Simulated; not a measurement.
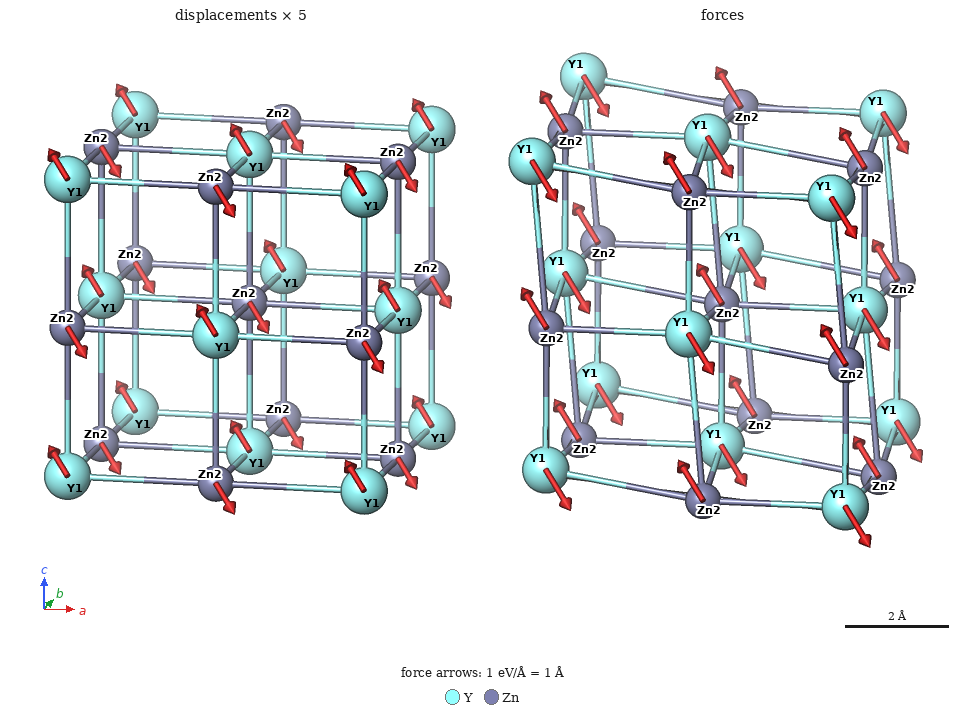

Left: a symmetric starting cell of YZn, with red arrows for the displacements applied to it (without the part that the change of the cell carries along). Right: the displaced structure with the computed forces. Besides, the cell is strained by +14.4 % along [1 −1 −1] and −3.6 % across it (volume +6.2 %). The picture is a ball-and-stick view of the conventional cell (4 times the calculation's cell), seen slightly off an axis. Lengths and directions refer to the drawn axes.

All numbers below come from DFT PBE, scalar-relativistic, plane waves, PAW. Settings: plane-wave cutoff 420 eV; k-point mesh 12 × 12 × 12; occupations gaussian; smearing width 0.1 eV; no spin polarisation.

How do the forces relate to the distortion?

Atoms are displaced by 0.17 Å relative to the cell: Y1 0.17 Å along [−1 1 1], Zn2 0.17 Å along [1 −1 −1]. No relaxation follows. The starting cell wasn't computed here and needn't be at equilibrium, so the pressure needn't be due to the change alone. Among the bonded contacts that change: Y–Zn 2.963 → 2.835 to 3.275 Å. The space group (tolerance 0.01 Å) goes from Fm-3m (No. 225) to R3m (No. 160). The pressure is −1.6 GPa (not all of it need come from the change, since the unchanged cell can be under pressure at this level too). The principal stresses (compression positive) are −1.4 GPa along [1 −1 −1] and −1.7 GPa across it. The largest forces, 1.1 eV/Å, act on Y1 and Zn2; on Zn2 it points along [−1 1 1]. The forces point straight back along the displacements (cosine −1.00).

Time and hardware: the PBE single point behind this (2 atoms in its input) took 31 s of wall time on one thread (processor not recorded). Launch command: `dft run input.yaml --threads 1 --pin off --max-ram 1331MiB --backend cpu --events-out ev --progress --plain --runs-dir out`. The program was a development build.
